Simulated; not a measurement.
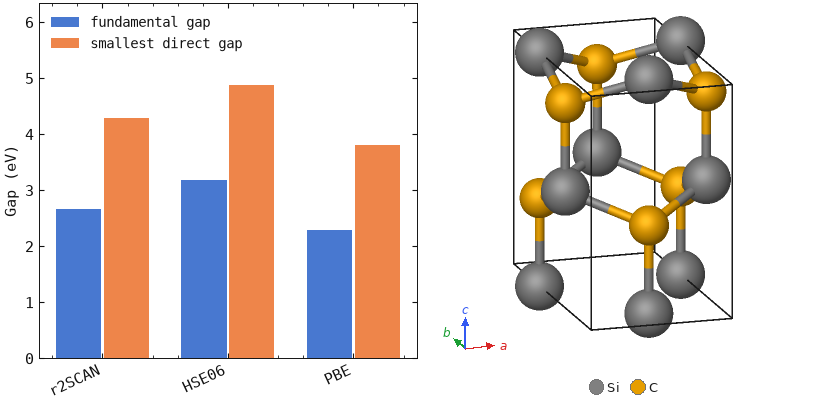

Gaps of SiC, space group Cmc2_1 (No. 36), 4 atoms in the cell, uniaxial (y) strain +2.1%, at several levels of theory on one cell (plane waves and PAW; edges over the mesh and the special points).

**How does the gap depend on the level, and does its kind change?**

In rising order: PBE 2.30 eV, r2SCAN 2.67 eV and HSE06 3.18 eV. It is indirect at every level.

Timing: 3 timed runs behind this (inputs of 4 atoms) needed 2.7 to 28 s of wall time each, on 4 threads of Intel Xeon Platinum 8259CL (Skylake/Cascade Lake). The hosts were shared with other jobs. The program was a development build.
